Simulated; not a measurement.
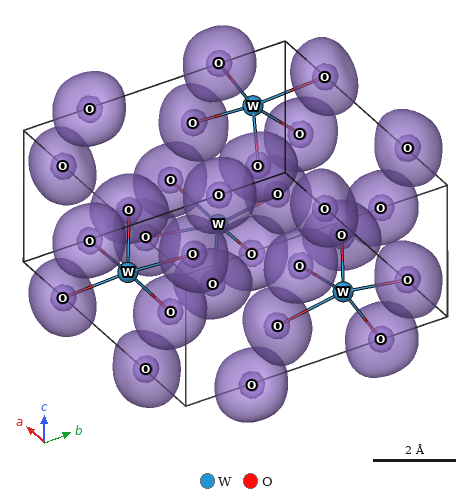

WO3. Isosurface of the ELF at 0.65 (purple), seen at an oblique angle. Only the valence region is drawn (cores and ρ < 0.01 e/Å³ removed). Sticks mark near contacts.

Space group P-42₁m; a structure from a database of computed crystals, not necessarily the ambient phase; not relaxed (largest force 0.5 eV/Å); computed pressure about −2 GPa in this cell.

The calculation used an electronic-structure code, DFT, r2SCAN, plane-wave PAW, default files, scalar-relativistic.

In a PAW calculation such maps are meaningful between the atoms, not at the nuclei.

```xyz
16
Lattice="7.5891 0.0000 0.0000 0.0000 7.5891 0.0000 0.0000 0.0000 3.8859" Properties=species:S:1:pos:R:3 pbc="T T T"
W     5.5598    1.7652    0.2143
W     2.0293    5.8239    0.2143
W     5.8239    5.5598    3.6717
W     1.7652    2.0293    3.6717
O     5.6562    1.8616    1.9857
O     1.8616    1.9330    1.9003
O     1.9330    5.7275    1.9857
O     5.7275    5.6562    1.9003
O     1.9034    0.0390    0.0186
O     1.8912    3.8336    3.8673
O     7.5501    1.9034    3.8673
O     5.6858    7.5501    0.0186
O     0.0390    5.6858    3.8673
O     3.7556    1.8912    0.0186
O     3.8336    5.6979    0.0186
O     5.6979    3.7556    3.8673
```

Identify the bonds, lone pairs and shells in this picture.

Answer. At this value the surface marks out twelve regions wrapped around O (the valence shell of each), counted in one cell of 16 atoms. Regions shared between cells count once.

Values along the shortest contacts:
W–O (1.78 Å): the ELF peaks at about 0.80 in the valence shell of O, 0.5 Å from its nucleus, and drops to about 0.30 between the two atoms. W–O (1.82 Å): the ELF peaks at about 0.80 in the valence shell of O, 0.5 Å from its nucleus, and drops to about 0.30 between the two atoms.

Does the calculation give a band gap?

Answer. It is gapped, with a Kohn–Sham gap of 1.5 eV on the k-point mesh, an upper bound to the gap of this method.

Timing: the run behind this (16 atoms in its input) needed 42 s of wall time on one thread of Arm Neoverse V2. Command: `dft run input.yaml --threads 1 --pin off --max-ram 2560MiB --backend cpu --events-out ev --progress --plain --runs-dir out`. The host was shared, and the program was a development build.
